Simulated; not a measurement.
# Mending a single-point calculation on TaSi$_{2}$

System: TaSi$_{2}$ (9 atoms in the cell, total charge −4).
Method of the first run: DFT, PBE, plane waves, PAW, no spin polarisation.

The structure derives from an entry of the Crystallography Open Database. Some settings of this run were made unusual or wrong on purpose. Text and figures count atoms from 1; the logs count them from 0 in places.

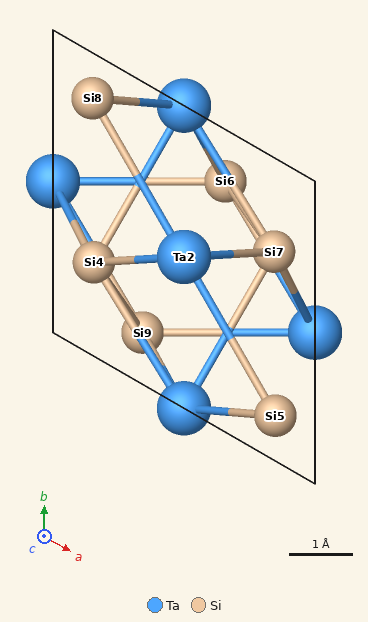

The structure as given in the input (ball-and-stick view of the cell of the calculation, along the c axis; atoms are numbered from 1 in the order of the input).

### The input, the first run
```yaml
crystal:
  lattice:
    - [4.8057072896, 0.0, 0.0]
    - [-2.4028536448, 4.161864596, 0.0]
    - [0.0, 0.0, 6.5973471102]
  atoms:
    - { symbol: Ta, position: [0.5, 0.0, 0.4979235461] }
    - { symbol: Ta, position: [0.5, 0.5, 0.8349302919] }
    - { symbol: Ta, position: [0.0, 0.5, 0.167146162] }
    - { symbol: Si, position: [0.1562307399, 0.3105439992, 0.4964346977] }
    - { symbol: Si, position: [0.8486879899, 0.1498373146, 0.836075335] }
    - { symbol: Si, position: [0.6581670479, 0.8288621314, 0.1674899673] }
    - { symbol: Si, position: [0.8437692601, 0.6894560008, 0.4964346977] }
    - { symbol: Si, position: [0.1513120101, 0.8501626854, 0.836075335] }
    - { symbol: Si, position: [0.3418329521, 0.1711378686, 0.1674899673] }
basis:
  ecutwfc: 420
kpoints:
  mp_grid: { grid: [12, 12, 6] }
hamiltonian:
  xc: pbe
scf:
  occupations: { method: gaussian, width: 0.15 }
  max_iter: 75
output:
  forces: true
  eigenvalues: true
  stress: true
total_charge: -4
```

Command:
```bash
dft run input.yaml --threads 2 --pin off --max-ram 5120MiB --backend cpu --events-out ev --progress --plain --runs-dir out
```

Hardware: 2 threads of Intel Xeon @ 2.50GHz (Skylake/Cascade Lake), 189 GiB of memory available, shared host.

### Output, shortened to warnings, some set-up lines, iterations and results (the first run)
```
Basis set: ecut = 420 eV, 2543 PW (Γ), exchange–correlation on 72×72×90 points (8 copies of the dense FFT grid, shifted against one another)
Symmetry: 2 space group operations
k-points: 296 of 864 (time reversal used)
Initial density: superposition of atomic densities (neutral atoms scaled as one to the charged cell's electrons: chi_scale 0, normalization atom), corrected by the library's trained network
[...]
SCF iter   1: F=—  HF=-33561.497362 eV  |F-HF|=—  |Δ(HF+E_count)|=         —  Δρ=1.03e-1  dr2=3.07e1  ethr=1.77e-3  ⟨swp⟩=7.6  Hψ=63009  notcnv=0
SCF iter   2: F=—  HF=-33553.948102 eV  |F-HF|=—  |Δ(HF+E_count)|=    7.55e0  Δρ=3.72e-2  dr2=3.74e0  ethr=1.77e-3  ⟨swp⟩=4.8  Hψ=33320  notcnv=0  defer=743
SCF iter   3: F=—  HF=-33553.067293 eV  |F-HF|=—  |Δ(HF+E_count)|=   8.81e-1  Δρ=7.23e-3  dr2=7.58e-2  ethr=1.77e-3  ⟨swp⟩=4.3  Hψ=26453  notcnv=0  defer=747
SCF iter   4: F=—  HF=-33553.059153 eV  |F-HF|=—  |Δ(HF+E_count)|=   8.14e-3  Δρ=2.65e-3  dr2=1.77e-2  ethr=1.13e-4  ⟨swp⟩=2.4  Hψ=20450  notcnv=0  defer=675
SCF iter   5: F=—  HF=-33553.055202 eV  |F-HF|=—  |Δ(HF+E_count)|=   3.95e-3  Δρ=7.23e-4  dr2=1.07e-3  ethr=2.64e-5  ⟨swp⟩=2.9  Hψ=20897  notcnv=0  defer=675
SCF iter   6: F=—  HF=-33553.054970 eV  |F-HF|=—  |Δ(HF+E_count)|=   2.32e-4  Δρ=1.65e-4  dr2=9.30e-5  ethr=1.59e-6  ⟨swp⟩=2.9  Hψ=23051  notcnv=0  defer=675
SCF iter   7: F=—  HF=-33553.054893 eV  |F-HF|=—  |Δ(HF+E_count)|=   7.68e-5  Δρ=3.35e-5  dr2=2.70e-6  ethr=1.39e-7  ⟨swp⟩=2.1  Hψ=15124  notcnv=0  defer=675
SCF iter   8: F=-33553.054893 eV  HF=-33553.054893 eV  |F-HF|=4.38e-8  |Δ(HF+E_count)|=   5.81e-7  Δρ=5.80e-6  dr2=6.27e-8  ethr=1.49e-10  ⟨swp⟩=13.2  Hψ=75542  notcnv=0
SCF 1 converged in 8 iterations: F = -33553.054893 eV  dr2 = 6.27e-8
SCF converged after 8 iterations
Free energy (F): -33553.054893 eV
Harris-Foulkes:  -33553.054893 eV  (|F-HF|=4.38e-8)
Internal energy: -33553.021624 eV  (E = F + TS)
E sigma→0 (E₀):  -33553.038258 eV
Entropy (-TS):   -0.033269 eV (-3.697 meV/atom)
Fermi energy:    16.303283 eV
--- Per-component energies (eV) ---
  E_band       = -205.703347
  E_kinetic    = 1445.859641
  E_local      = -2368.542349  (includes V_loc(G=0)·N_el)
  E_nonlocal   = 217.852742
  E_hartree    = 916.481499
  E_xc         = -1045.776506
  E_vxc        = -969.916308  (∫ρ·V_xc dr)
  E_paw        = -28275.015830  (= ΣΔE_a)
  E_vpaw       = -363.910566  (= ΣTr[D̂ρ^β])
  E_aug_tail   = 0.000523  (compensation charges beyond the density's cutoff)
  E_ewald      = -4443.881344
  E_smearing   = -0.033269  (= −TS)
  E_closure    = 0.000000  (closes the sum)
  E_deformation_potential = -90.576195  (in the stress; not in F)
  Σ components = -33553.054893   (vs F -33553.054893, Δ=0.00e0)
--- Forces (eV/Å), atoms counted from 1 ---
  atom   1  Ta    -0.00000000     0.00000000     0.66831020
  atom   2  Ta     0.00000000    -0.00000000    -0.50962590
  atom   3  Ta     0.00000000     0.00000000    -0.15993389
  atom   4  Si    -0.01730316     0.30297347     0.23019641
  atom   5  Si    -0.55553545     0.33937683    -0.15997230
  atom   6  Si     0.49151920     0.28518660    -0.06959955
  atom   7  Si     0.01730316    -0.30297347     0.23019641
  atom   8  Si     0.55553545    -0.33937683    -0.15997230
  atom   9  Si    -0.49151920    -0.28518660    -0.06959955
  max |Σ_I F_I| component: 4.63e-7 eV/Å
--- Stress (GPa, compression-positive) ---
      -24.156045      -0.529580      -0.000000
       -0.529581     -24.182014       0.000000
       -0.000000       0.000000     -16.631258
  P = ⅓ Tr σ = -21.6564 GPa (-216.564 kbar)
```

What went wrong, and how is the input to be mended?

Answer. A setting was made wrong on purpose: a charge that the system can't hold (`total_charge`). So large a charge makes the cell unphysical, and its energy depends on the uniform background. The program still converged; that alone doesn't make its numbers results for the intended system.

A run of the same system that converges differs from this input as follows (lines with − go, lines with + come):
```diff
-  max_iter: 75
-total_charge: -4
```

### Output, shortened to warnings, some set-up lines, iterations and results (the second run)
```
Basis set: ecut = 420 eV, 2543 PW (Γ), exchange–correlation on 72×72×90 points (8 copies of the dense FFT grid, shifted against one another)
Symmetry: 2 space group operations
k-points: 296 of 864 (time reversal used)
Initial density: superposition of atomic densities (neutral atoms: chi_scale 0, normalization atom), corrected by the library's trained network
[...]
SCF iter   1: F=—  HF=-33615.787938 eV  |F-HF|=—  |Δ(HF+E_count)|=         —  Δρ=3.92e-3  dr2=1.37e-2  ethr=1.77e-3  ⟨swp⟩=6.8  Hψ=56002  notcnv=0  defer=1
SCF iter   2: F=—  HF=-33615.788942 eV  |F-HF|=—  |Δ(HF+E_count)|=   1.00e-3  Δρ=2.18e-3  dr2=3.12e-3  ethr=2.17e-5  ⟨swp⟩=2.1  Hψ=17571  notcnv=0  defer=1
SCF iter   3: F=—  HF=-33615.789875 eV  |F-HF|=—  |Δ(HF+E_count)|=   9.33e-4  Δρ=5.37e-4  dr2=3.21e-4  ethr=4.95e-6  ⟨swp⟩=1.6  Hψ=14620  notcnv=0  defer=1
SCF iter   4: F=—  HF=-33615.789871 eV  |F-HF|=—  |Δ(HF+E_count)|=   4.32e-6  Δρ=9.16e-5  dr2=1.21e-5  ethr=5.10e-7  ⟨swp⟩=2.6  Hψ=16261  notcnv=0  defer=1
SCF iter   5: F=—  HF=-33615.789858 eV  |F-HF|=—  |Δ(HF+E_count)|=   1.25e-5  Δρ=2.76e-5  dr2=2.13e-6  ethr=1.93e-8  ⟨swp⟩=2.1  Hψ=16657  notcnv=0  defer=1
SCF iter   6: F=-33615.789858 eV  HF=-33615.789858 eV  |F-HF|=2.84e-8  |Δ(HF+E_count)|=   2.68e-7  Δρ=7.03e-6  dr2=7.29e-8  ethr=1.59e-10  ⟨swp⟩=9.4  Hψ=60560  notcnv=0
SCF 1 converged in 6 iterations: F = -33615.789858 eV  dr2 = 7.29e-8
SCF converged after 6 iterations
Free energy (F): -33615.789858 eV
Harris-Foulkes:  -33615.789858 eV  (|F-HF|=2.84e-8)
Internal energy: -33615.749789 eV  (E = F + TS)
E sigma→0 (E₀):  -33615.769823 eV
Entropy (-TS):   -0.040069 eV (-4.452 meV/atom)
Fermi energy:    14.979221 eV
--- Per-component energies (eV) ---
  E_band       = -269.691984
  E_kinetic    = 1359.632722
  E_local      = -2363.524199  (includes V_loc(G=0)·N_el)
  E_nonlocal   = 195.817724
  E_hartree    = 900.912823
  E_xc         = -997.351909
  E_vxc        = -907.397865  (∫ρ·V_xc dr)
  E_paw        = -28267.356116  (= ΣΔE_a)
  E_vpaw       = -356.050642  (= ΣTr[D̂ρ^β])
  E_aug_tail   = 0.000511  (compensation charges beyond the density's cutoff)
  E_ewald      = -4443.881344
  E_smearing   = -0.040069  (= −TS)
  E_closure    = -0.000000  (closes the sum)
  Σ components = -33615.789858   (vs F -33615.789858, Δ=0.00e0)
--- Forces (eV/Å), atoms counted from 1 ---
  atom   1  Ta    -0.00000000     0.00000000     0.74726184
  atom   2  Ta    -0.00000000     0.00000000    -0.56531797
  atom   3  Ta     0.00000000     0.00000000    -0.18118218
  atom   4  Si    -0.03868377     0.28661179     0.18778315
  atom   5  Si    -0.59281487     0.37688168    -0.12982513
  atom   6  Si     0.65062782     0.38386630    -0.05834007
  atom   7  Si     0.03868377    -0.28661179     0.18778315
  atom   8  Si     0.59281487    -0.37688168    -0.12982513
  atom   9  Si    -0.65062782    -0.38386630    -0.05834007
  max |Σ_I F_I| component: 2.40e-6 eV/Å
--- Stress (GPa, compression-positive) ---
        0.681498      -0.725799      -0.000000
       -0.725799       0.901991       0.000000
       -0.000000       0.000000       0.166170
  P = ⅓ Tr σ = 0.5832 GPa (5.832 kbar)
```

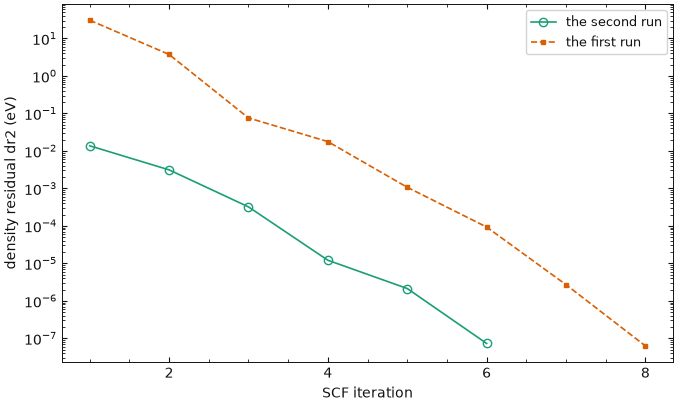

Convergence of the two runs: density residual dr2 against the SCF iteration. The second run takes 6 iterations in all, and the first run takes 8.

### The two runs side by side

| quantity | the first run | the second run |
| --- | --- | --- |
| outcome | converged | converged |
| free energy per atom (eV) | −3728.1172 | −3735.0878 |
| energy per atom, smearing taken to zero (eV) | −3728.1154 | −3735.0855 |
| gap on the mesh (eV) | 0.00 | 0.00 |
| pressure (GPa) | −21.66 | 0.58 |
| largest force (eV/Å) | 0.670 | 0.758 |
| SCF iterations | 8 | 6 |
| irreducible k-points | 296 | 296 |
| plane waves at Γ | 2543 | 2543 |
| wall time (shared host) | 2.6 min | 2 min |

The total energies belong to different systems, so their difference says nothing on which is more stable or more accurate. The pressure goes from −21.66 to 0.58 GPa. The largest force goes from 0.670 to 0.758 eV/Å. A charged cell is computed with a uniform neutralising background, so its energy and pressure depend on the cell and aren't those of a real crystal. The SCF takes 6 iterations against 8.

Notes on the second run: Spin–orbit coupling is left out, which matters for Ta.
